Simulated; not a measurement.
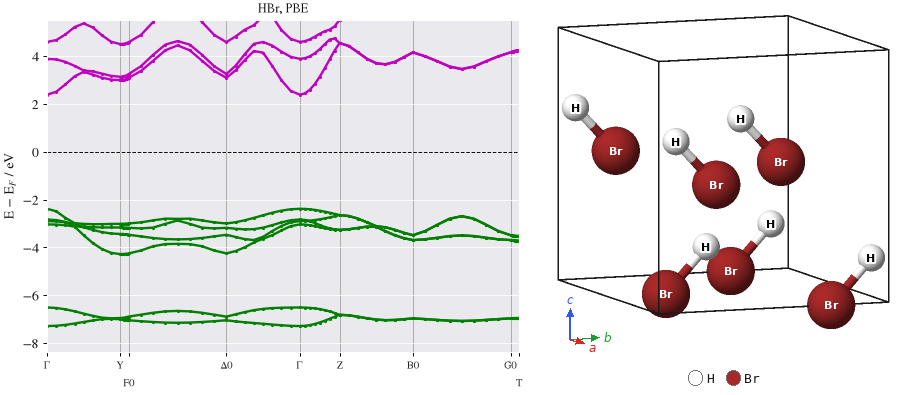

Band structure, beside the structure. Energies are counted from the Fermi level. The path runs straight from each named point to the next.

Structure: HBr, space group Cmc2_1 (No. 36), 4 atoms in the cell.

Computed with an electronic-structure code: DFT, PBE, PAW with the program's default frozen-core files, scalar-relativistic, no spin polarisation, 6×6×4 k mesh, 420 eV cutoff.

**Read off the fundamental gap and say whether it is direct.**

The bands leave a gap. The gap along this path is 4.77 eV and direct: both edges lie at Γ.

**How many bands meet at the valence-band top?**

The top valence level at Γ is a single band, not degenerate (spin aside).

The atoms aren't at rest in this cell (largest force 1.7 eV/Å), so the relaxed material can differ.

The run behind this (4 atoms in its input) took 60 s of wall time on one thread (processor not recorded). The program was a development build.
